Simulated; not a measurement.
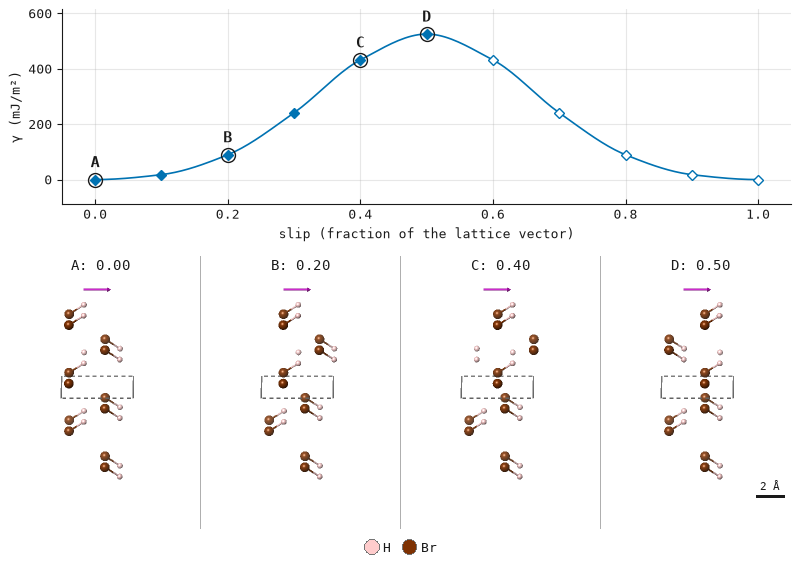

Solid HBr (Cmc2_1): the crystal above a cut along the (1 1 0) plane of the conventional cell (between a plane of Br below and one of Br above, 2.17 Å apart) is slid rigidly by fractions of an in-plane lattice vector 5.20 Å long (a generalised stacking fault). One cut stands in each cell, which starts 12.4 Å high; nothing is relaxed, and the dashed outline marks the cut, the arrow on top the direction of slip. The lettered frames are marked on the plot. Hollow markers are points alike by symmetry, not computed again. A ball-and-stick model of the layers on both sides of the cut, seen from the side, nearly along the cut plane.

All numbers below come from DFT PBEsol, scalar-relativistic, plane waves, PAW. (plane-wave cutoff 420 eV; k-point mesh 5 × 5 × 2; occupations gaussian; smearing width 0.05 eV; no spin polarisation). Energies (free energies at the smearing named) are counted from the relaxed crystal.

**Read off the main features of the energy profile.**

The curve starts and ends at zero, since a full lattice vector restores the crystal. Its highest computed point is 526 mJ/m² at slip 0.50, which the unstable stacking-fault energy of this rigid path equals or slightly exceeds. No local minimum shows among the points, so there is no metastable fault on this line. The path is symmetric about half-way. Relaxation across the fault would lower the values.

The computed points:

```tsv
slip (fraction of the lattice vector)	γ (mJ/m²)
0.00	0
0.10	18
0.20	90
0.30	241
0.40	432
0.50	526
0.60	432
0.70	241
0.80	90
0.90	18
1.00	0
```

Points that are alike by symmetry were computed once.

Timing: 6 of the runs behind this (PBEsol single point; inputs of 12 atoms) needed 2.6 to 3.4 s of wall time each (median 2.9 s), on 2 threads of AMD EPYC 9R45 (Zen 5). Launch command: `dft run input.yaml --threads 2 --pin off --max-ram 5120MiB --backend cpu --events-out ev --progress --plain --runs-dir out`. The hosts were shared, and the program was a development build.
